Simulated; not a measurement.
The coordinates of a crystal:

```xyz
4
Lattice="2.9370 0.0000 0.0000 -1.4685 2.5435 0.0000 0.0000 0.0000 10.6768" Properties=species:S:1:pos:R:3 pbc="T T T"
Al    1.4685    0.8478    5.0378
Al    0.0000    1.6957   10.3762
O     1.4685    0.8478    9.6963
O     0.0000    1.6957    4.3578
```

Summarise the structure in words.

Answer. Formula: AlO. The symmetry is that of P6_3mc (No. 186), on a primitive hexagonal lattice. Cell content 2 Al, 2 O; Z = 2. The coordination shell of Al holds three O in a trigonal pyramidal arrangement at 1.83 Å. O is linked to three Al in a trigonal pyramidal arrangement at 1.83 Å. The contacts within bonding distance build AlO layers parallel to (001).

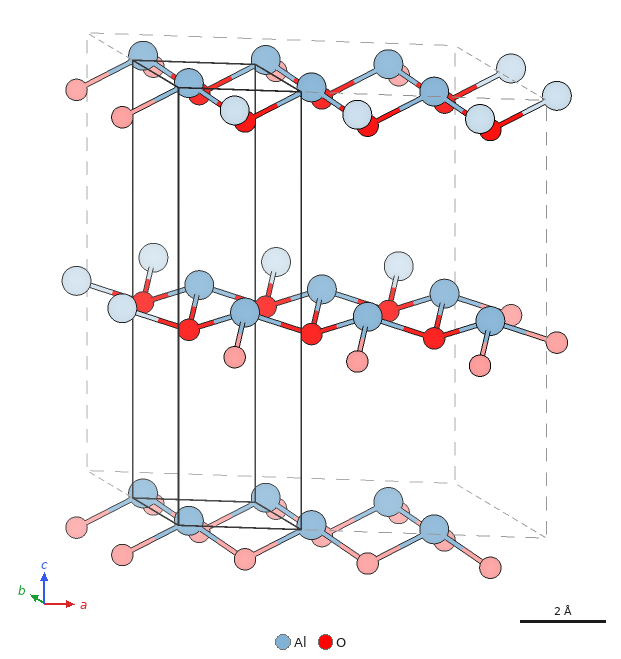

We look at a ball-and-stick model of the crystal slightly off an axis. The drawing covers 3×2×1 cells, and the solid lines enclose one conventional unit cell. Bonds that leave the box are completed with the atoms at their other ends, in fainter colours.

Provenance: a structure listed in the Materials Project, with elements exchanged, so it need not be a known form of the compound. It was relaxed with DFT PBE, scalar-relativistic, plane waves, PAW.

Run time: the PBE cell relaxation behind this (4 atoms in its input) took 2.4 min of wall time on one thread of Intel Xeon Platinum 8488C (Sapphire Rapids), with a peak memory of 0.54 GiB. Command: `dft run input.yaml --threads 1 --pin off --max-ram 2560MiB --backend cpu --events-out ev --progress --plain --runs-dir out`. The host was shared with other jobs. The program was a development build.
